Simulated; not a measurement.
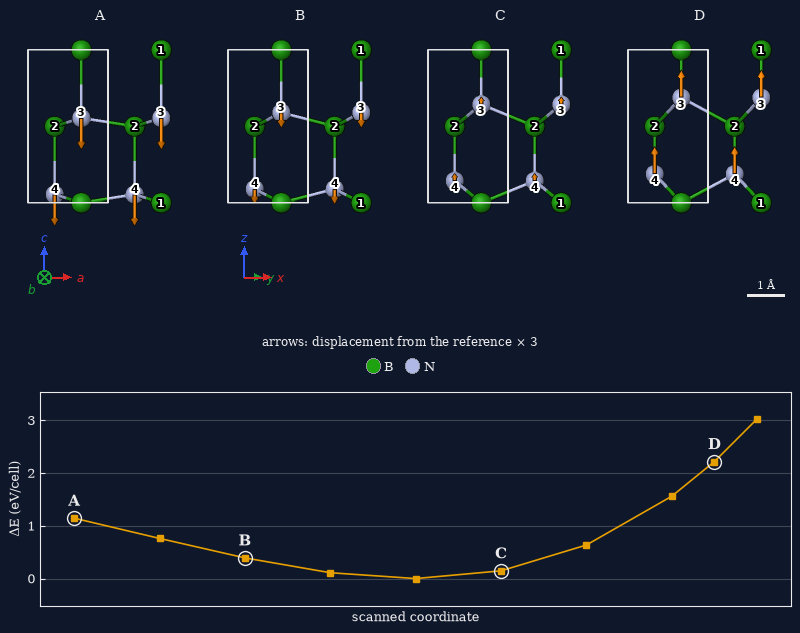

Frames of a one-coordinate scan of solid BN (P6_3mc). Style: ball-and-stick. Shown: the cell of the calculation, repeated 2 × 2 × 1 with one cell outlined, along the b axis. Orange arrows: displacements from the reference.

Level of theory: DFT r2SCAN, scalar-relativistic, plane waves, PAW. Set-up: plane-wave cutoff 500 eV; k-point mesh 12 × 12 × 6; occupations gaussian; smearing width 0.05 eV; no spin polarisation. Energies (free energies at the smearing named) are counted from the cell as listed in its source, which wasn't relaxed.

### Which coordinate changes from frame to frame?

The whole N sublattice is shifted rigidly, along Cartesian [0 0 1], all else fixed. In the frames the displacement is −0.30 Å (A), −0.15 Å (B), 0.075 Å (C), 0.2625 Å (D). Of the computed points the lowest is at the displacement 0.00 Å, 0.00 eV/cell. At the ends of the scan the energy is 1.14 eV/cell (−0.30 Å) and 3.03 eV/cell (0.30 Å). A fit over the points gives a curvature at zero of about 46 eV/Å² per cell. The well is lopsided: at ±0.3000 Å the energy is 2.6 times higher on the positive side. At the highest point the shortest interatomic distance is 1.28 Å, against 1.57 Å in the reference. The distortion keeps the space group P6_3mc.

Time and hardware: 10 of the runs behind this (r2SCAN single point; inputs of 4 atoms) needed 3.5 to 10 s of wall time each (median 3.8 s), on 1 to 2 threads of Intel Xeon at 2.5 GHz (Skylake/Cascade Lake) or Intel Xeon at 2.7 GHz. The hosts were shared, and the program was a development build.
